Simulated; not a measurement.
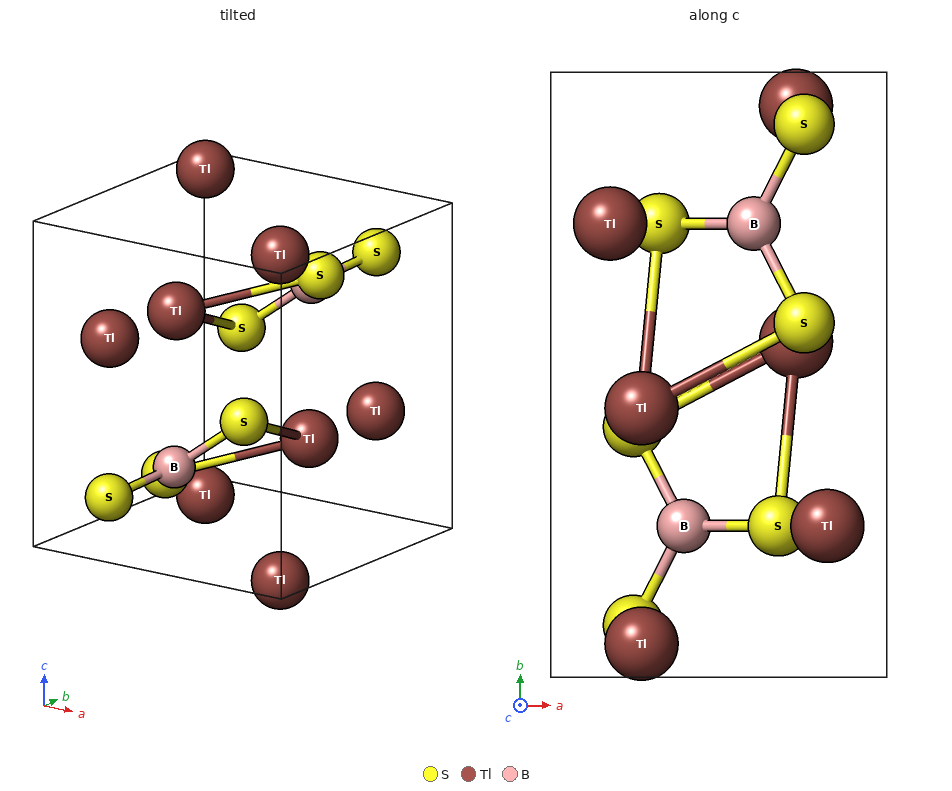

An orthographic ball-and-stick view of the structure, slightly off an axis and along the c axis. The lines enclose the conventional unit cell; boundary atoms appear with their images. Cell: a = 5.43 Å, b = 9.68 Å, c = 6.68 Å, α = 90.00°, β = 98.13°, γ = 90.00°.

Where the cell comes from: a structure as deposited in the Crystallography Open Database, scaled to 99.4 % of the listed volume. No relaxation was applied. It was run through an electronic-structure code as a DFT input.

**State composition, symmetry and coordination.**

The formula is Tl3BS3. The atoms follow space group P2_1/m (No. 11); the Bravais lattice is primitive monoclinic. The cell comprises 2 formula units: 6 Tl, 2 B, 6 S. Coordination numbers (contacts within bonding distance): Tl 2, B 3 and S 3.

Run with DFT, PAW plane waves, PBE and these settings: plane-wave cutoff 420 eV, 5×3×4 k-mesh, Fermi-Dirac smearing of 0.016 eV, no spin polarisation.

**Predict the gap.**

A semiconductor at this level, with a gap of 1.12 eV on the k-mesh.

**What are the atomic charges by Bader's partition?**

Tl +0.56 e; B +1.52 e; S -1.07 e.

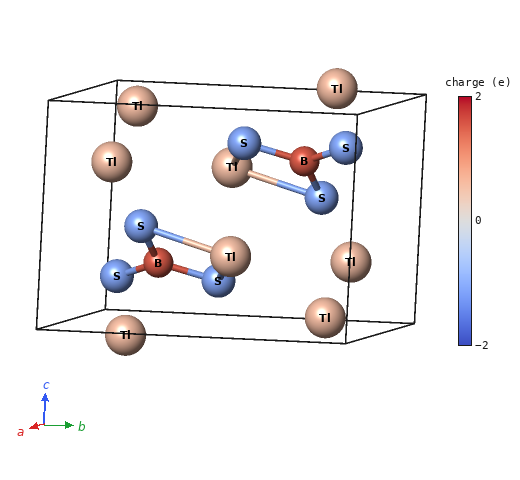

The atoms coloured by those charges. The run's cell of 14 atoms is drawn.

**Is this an equilibrium geometry for the method given?**

No. The largest force is 0.38 eV/Å, on B. The pressure is 1.7 GPa, so the cell would expand.

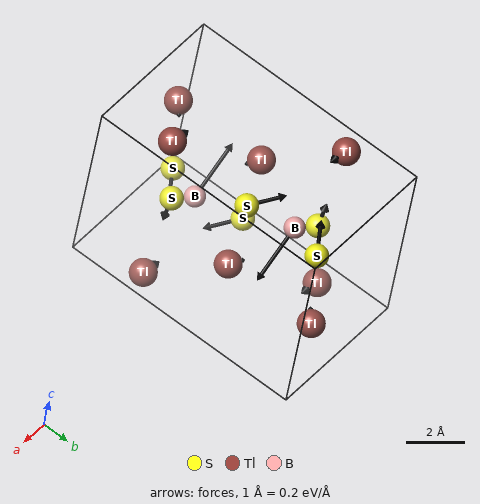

The forces as arrows. The run's cell of 14 atoms is drawn.

Time and hardware: the run behind this (14 atoms in its input) took 2.8 min (wall time) on one thread (processor not recorded). The program was a development build.
